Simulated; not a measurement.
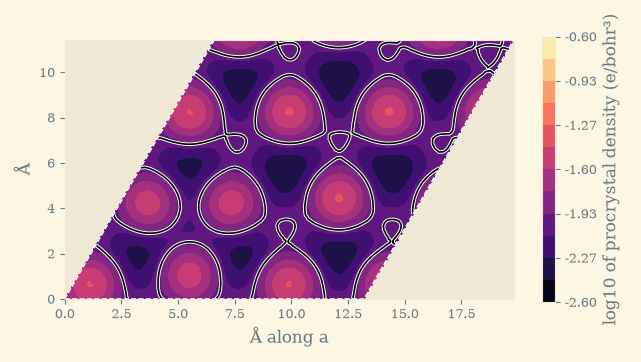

Procrystal electron density of Al27Sb26N, computed on the section y = 0.500 (parallel to a and c; the dashed line is one cell). It is the sum of the densities of spherically averaged neutral Hartree-Fock atoms, not a self-consistent density. The black line is the 0.01 e/bohr³ contour that bounds the voids. From Rb on the atoms have core potentials, so only their outer electrons count. The usual level for crystal voids is 0.002 e/bohr³; this crystal has almost no region below it, so a higher level is used, which marks the interstitial space of lowest density.

Origin of the cell: the geometry relaxed in a fixed cell with DFT PBE, scalar-relativistic, plane waves, PAW.

```yaml
crystal:
  lattice:
    - [13.20413, 0.00000, 0.00000]
    - [6.60207, 11.43511, 0.00000]
    - [6.60207, 3.81170, 10.78113]
  atoms:
    - { symbol: Al, position: [0.39788, 0.39787, 0.39786] }
    - { symbol: Al, position: [0.13954, 0.39784, 0.39791] }
    - { symbol: Al, position: [0.75019, 0.41642, 0.41633] }
    - { symbol: Al, position: [0.74970, 0.08456, 0.41459] }
    - { symbol: Al, position: [0.39787, 0.13950, 0.39788] }
    - { symbol: Al, position: [0.08439, 0.08452, 0.41458] }
    - { symbol: Al, position: [0.08449, 0.74976, 0.41461] }
    - { symbol: Al, position: [0.75034, 0.75039, 0.41630] }
    - { symbol: Al, position: [0.41627, 0.75031, 0.41636] }
    - { symbol: Al, position: [0.74964, 0.41485, 0.08430] }
    - { symbol: Al, position: [0.39781, 0.39779, 0.13962] }
    - { symbol: Al, position: [0.08430, 0.41480, 0.08446] }
    - { symbol: Al, position: [0.08336, 0.08347, 0.08312] }
    - { symbol: Al, position: [0.74975, 0.08453, 0.08429] }
    - { symbol: Al, position: [0.41470, 0.08441, 0.08440] }
    - { symbol: Al, position: [0.41476, 0.74969, 0.08433] }
    - { symbol: Al, position: [0.08446, 0.74976, 0.08437] }
    - { symbol: Al, position: [0.75040, 0.75055, 0.08199] }
    - { symbol: Al, position: [0.08454, 0.41489, 0.74959] }
    - { symbol: Al, position: [0.75047, 0.41649, 0.75028] }
    - { symbol: Al, position: [0.41628, 0.41636, 0.75055] }
    - { symbol: Al, position: [0.41483, 0.08457, 0.74958] }
    - { symbol: Al, position: [0.08451, 0.08452, 0.74958] }
    - { symbol: Al, position: [0.75048, 0.08225, 0.75035] }
    - { symbol: Al, position: [0.75061, 0.75068, 0.75030] }
    - { symbol: Al, position: [0.41650, 0.75038, 0.75031] }
    - { symbol: Al, position: [0.08211, 0.75059, 0.75040] }
    - { symbol: N, position: [0.33325, 0.33320, 0.33333] }
    - { symbol: Sb, position: [0.00927, 0.33412, 0.33409] }
    - { symbol: Sb, position: [0.65575, 0.33418, 0.33396] }
    - { symbol: Sb, position: [0.65571, 0.00949, 0.33395] }
    - { symbol: Sb, position: [0.33403, 0.00937, 0.33404] }
    - { symbol: Sb, position: [0.00000, 0.00006, 0.33304] }
    - { symbol: Sb, position: [0.00946, 0.65568, 0.33403] }
    - { symbol: Sb, position: [0.66685, 0.66697, 0.33259] }
    - { symbol: Sb, position: [0.33413, 0.65575, 0.33399] }
    - { symbol: Sb, position: [0.65560, 0.33411, 0.00939] }
    - { symbol: Sb, position: [0.33394, 0.33403, 0.00946] }
    - { symbol: Sb, position: [0.99997, 0.33331, 0.99990] }
    - { symbol: Sb, position: [0.00004, 0.00007, 0.99983] }
    - { symbol: Sb, position: [0.66584, 0.00080, 0.00067] }
    - { symbol: Sb, position: [0.33323, 0.00002, 0.99991] }
    - { symbol: Sb, position: [0.33406, 0.65559, 0.00945] }
    - { symbol: Sb, position: [0.00068, 0.66592, 0.00072] }
    - { symbol: Sb, position: [0.66592, 0.66598, 0.00063] }
    - { symbol: Sb, position: [0.00944, 0.33414, 0.65571] }
    - { symbol: Sb, position: [0.66687, 0.33278, 0.66694] }
    - { symbol: Sb, position: [0.33416, 0.33418, 0.65572] }
    - { symbol: Sb, position: [0.33412, 0.00944, 0.65569] }
    - { symbol: Sb, position: [0.00075, 0.00083, 0.66577] }
    - { symbol: Sb, position: [0.66597, 0.00092, 0.66578] }
    - { symbol: Sb, position: [0.66702, 0.66701, 0.66686] }
    - { symbol: Sb, position: [0.33267, 0.66693, 0.66696] }
    - { symbol: Sb, position: [0.00088, 0.66600, 0.66580] }
```

What share of the cell is void by this measure?

Answer. The voids take about 30 % of the cell (490 Å³ of 1627.9 Å³) and are bounded by about 970 Å² of surface per cell.

Are the voids connected in the whole crystal?

Answer. Where they connect, they form a three-dimensional network.

How low does the density fall, and where?

Answer. To about 0.0038 e/bohr³ near 0.48, 0.50, 0.50 (fractional), 2.7 Å from the nearest nucleus.

At what density do the voids first join through the crystal?

Answer. At about 0.0057 e/bohr³, as a three-dimensional network.

The PBE relaxation behind this (54 atoms in its input) took 6.1 min of wall time on 8 threads of Arm Neoverse V2, with a peak memory of 15 GiB. The command was `dft run input.yaml --threads 8 --pin off --max-ram 20480MiB --backend cpu --events-out ev --progress --plain --runs-dir out`. The host was shared, and the program was a development build.
